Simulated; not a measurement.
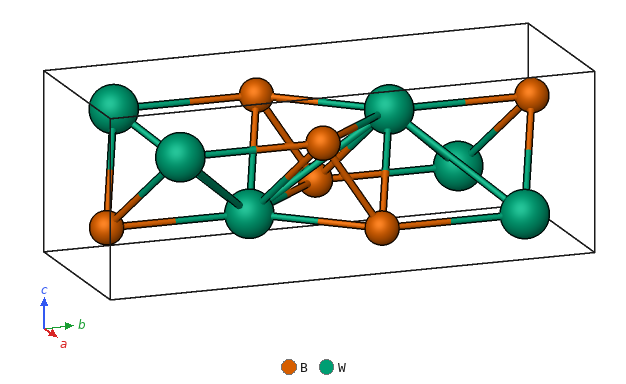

Ball-and-stick representation of a periodic structure, projected slightly off an axis. The edges of the conventional unit cell are marked.

Cell constants: a = 3.18 Å, b = 8.52 Å, c = 3.10 Å, α = 90.00°, β = 90.00°, γ = 90.00°.

Bond cut-offs: B–B up to 1.95 Å, B–W up to 2.94 Å, W–W up to 2.98 Å (cut-off distances).

Q: Work out the formula from the picture.

A: BW. The cell holds 4 B, 4 W, counting shared atoms by their share.

Q: To which lattice type does it belong?

A: Base-centred orthorhombic.

Q: Identify the space group.

A: Cmcm (No. 63), with B on 4c and W on 4c.

Q: How do the bonded atoms link up through the crystal?

A: The bonds build a three-dimensional framework.

The model was built from a structure listed in the Materials Project. Earlier steps of the study may have refined or changed the cell and positions. It went into a calculation with the program.

Run time: the PBE single point behind this (4 atoms in its input) took 21 s of wall time on one thread of Arm Neoverse V1, with a peak memory of 0.6 GiB. The host was shared, and the program was a development build.
